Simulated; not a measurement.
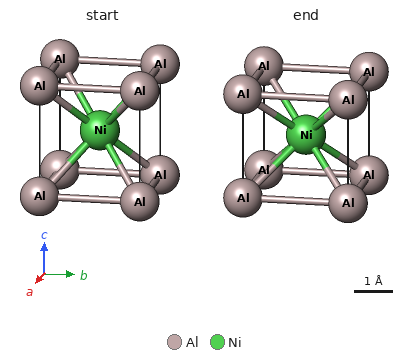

The structure of solid AlNi (set up in Cmmm) before (left) and after (right) a relaxation, at one scale.

Style: ball-and-stick. Shown: the cell of the calculation, slightly off an axis.

Level of theory: DFT PBE, scalar-relativistic, plane waves, PAW.

Input file:
```yaml
crystal:
  lattice:
    - [1.938694, -1.95319015, 0.0]
    - [1.938694, 1.95319015, 0.0]
    - [0.0, 0.0, 3.0994300413]
  atoms:
    - { symbol: Al, position: [0.0, 0.0, 0.0] }
    - { symbol: Ni, position: [0.5, 0.5, 0.5] }
basis:
  ecutwfc: 420
kpoints:
  mp_grid: { grid: [16, 16, 14] }
hamiltonian:
  xc: pbe
scf:
  occupations: { method: gaussian, width: 0.1 }
output:
  forces: true
  stress: true
  eigenvalues: true
  write_density: true
  write_potential: true
  elf: true
  volumetric_format: npy
relax:
  adjacent_minimum: "off"
  f_tol: 0.005
  max_steps: 80
  cell: { stress_tol: 0.05 }
```

Launched with:
```bash
dft run input.yaml --threads 1 --pin off --max-ram 2560MiB --backend cpu --events-out ev --progress --plain --runs-dir out
```

Question: Summarise the run.

Answer: Over 5 accepted moves (7 points after the start) the energy falls by 27.8 meV per atom. All forces vanish by symmetry, so only the cell relaxes. Pressure: 5.85 GPa at the start and 0.00 GPa at the end. At 2 points the geometry stayed and the basis and grid were re-selected for the new cell (energy shift of 0.5 meV per atom at most each time). No atom moves by more than 0.005 Å relative to the cell. Cell: a = b 2.752 → 2.889 Å (+5.0 %), c 3.099 → 2.901 Å (−6.4 %), γ 90.4° → 90.0°. Volume +3.2 %. Among the contacts that change: Al1–Al1 2.752 → 2.889 Å, Ni2–Ni2 2.752 → 2.889 Å, Al1–Ni2 2.482 → 2.505 Å. The space group (tolerance 0.01 Å) goes from Cmmm (No. 65) to P4/mmm (No. 123).

Timing: a run of the PBE cell relaxation behind this (2 atoms in its input) needed 80 s of wall time on one thread of Arm Neoverse V2, with a peak memory of 0.49 GiB. The host was shared with other jobs. The program was a development build.
